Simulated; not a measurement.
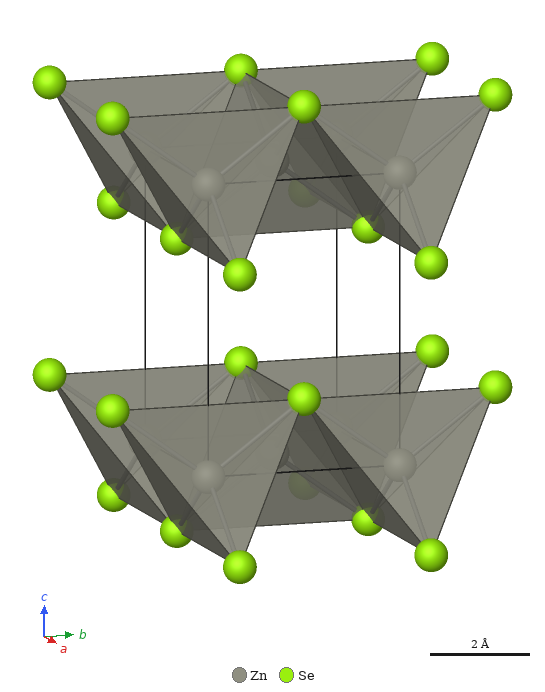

Reference structure: a symmetric starting cell of ZnSe. The picture is a polyhedral view of the cell of the calculation, seen slightly off an axis.

Method: DFT PBE, scalar-relativistic, plane waves, PAW. Set-up: plane-wave cutoff 420 eV; k-point mesh 8 × 8 × 6; occupations gaussian; smearing width 0.02 eV; no spin polarisation.

The variant: The cell is strained by +2.5 % along c and −0.5 % across it (volume +1.4 %) and the Se atoms are displaced by 0.04 Å relative to the cell. No relaxation follows. The starting cell wasn't computed here and needn't be at equilibrium, so the pressure needn't be due to the change alone.

What does the calculation give for the changed structure?

Answer. The pressure is 0.5 GPa (not all of it need come from the change, since the unchanged cell can be under pressure at this level too). The largest forces, 0.062 eV/Å, act on 2 Se atoms of the calculation's cell. The forces point straight back along the displacements (cosine −1.00). Among the bonded contacts that change: Se–Zn 2.540 → 2.528 Å. The space group stays P4/nmm (No. 129).

The changed structure in the same view:

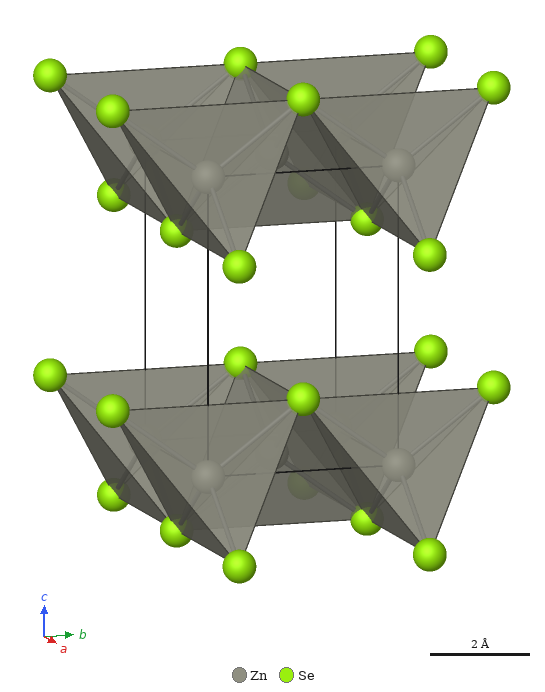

Time and hardware: the PBE single point behind this (4 atoms in its input) needed 28 s of wall time on one thread (processor not recorded). The command was `dft run input.yaml --threads 1 --pin off --max-ram 1331MiB --backend cpu --events-out ev --progress --plain --runs-dir out`. The program was a development build.
